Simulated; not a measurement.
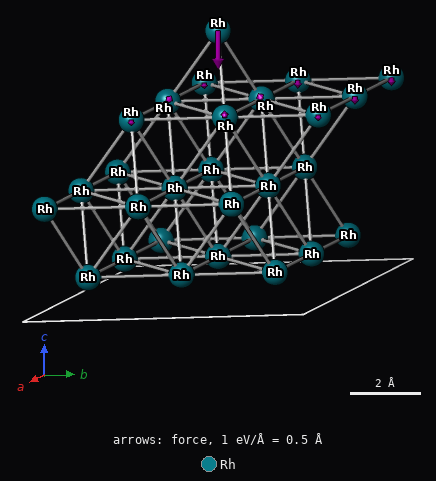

Starting geometry of a slab of composition Rh (cut from the Fm-3m phase) with the computed forces as purple arrows. Style: ball-and-stick. Shown: the cell of the calculation, outlined in the plane, without the vacuum (origin shifted), slightly off an axis.

Case: island of 1 atoms. 9 atoms are held fixed.

Theory: DFT PBE, scalar-relativistic, plane waves, PAW. (plane-wave cutoff 420 eV; k-point mesh 4 × 4 × 1; occupations gaussian; smearing width 0.1 eV; no spin polarisation; dipole correction; atoms relaxed in a fixed cell; force threshold 0.02 eV/Å; at most 45 steps)

Q: What follows when this structure is relaxed?

A: It isn't relaxed: the largest force vector, on a Rh atom, is 2.33 eV/Å. The final displacements follow the starting forces only in part (cosine between the two patterns 0.76). After 6 geometry steps the energy has fallen by 0.572 eV per cell of the calculation. The largest force component left free by the constraints goes from 2.3 to 0.011 eV/Å. The atom that moves furthest is a Rh atom (0.39 Å along the normal (−c)). The lattice vectors keep their values. Near-neighbour distances that change, for instance: Rh–Rh 2.708 → 2.494 Å, Rh–Rh 2.708 → 2.828 Å, Rh–Rh 2.708 → 2.649 Å, Rh–Rh 2.708 → 2.719 Å. Bond angles that change, for instance: Rh–Rh–Rh 60.0° → 69.1°.

The PBE relaxation behind this (28 atoms in its input) took 5 min of wall time on 8 threads of Arm Neoverse N1, with a peak memory of 4.4 GiB. The command was `dft run input.yaml --threads 8 --pin off --max-ram 18432MiB --backend cpu --events-out ev --progress --plain --runs-dir out`. The host was shared with other jobs. The program was a development build.
